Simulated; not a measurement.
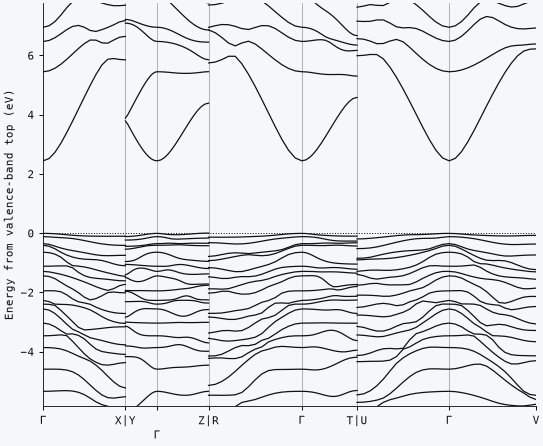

Band structure. Energies are counted from the top of the valence band.

Question: Which system does the plot belong to?
A. Zn₂CdS₃, space group P3m1 (No. 156), 6 atoms in the cell; PBE
B. BN, space group R3m (No. 160), 2 atoms in the cell; PBE
C. AlGa₃O₆, space group P1, 10 atoms in the cell; PBE

Answer: C. The bands leave a gap. The gap along this path is 2.44 eV, from the valence-band top at Z to the conduction-band bottom at Γ; the smallest direct gap, at Γ, is only slightly larger at 2.45 eV. The top valence level at Z is a single band, not degenerate (spin aside). The next level lies only 0.17 eV lower. The top valence band spans 0.2 eV and the lowest conduction band 3.8 eV; the flat valence band points to heavy, poorly mobile holes.

Computed with an electronic-structure code: DFT PBE, scalar-relativistic, plane waves, PAW, no spin polarisation, 10×6×4 k mesh, Gaussian smearing of 0.02 eV.

The structure is an invented one, so it need not be a known or stable phase.

Time and hardware: 3 timed runs behind this (PBE single point; inputs of 2 to 10 atoms) needed 32 s to 4.7 min of wall time each, on one thread of Arm Neoverse V2 or Intel Xeon 6975P-C (Granite Rapids). The hosts were shared, and the program was a development build.
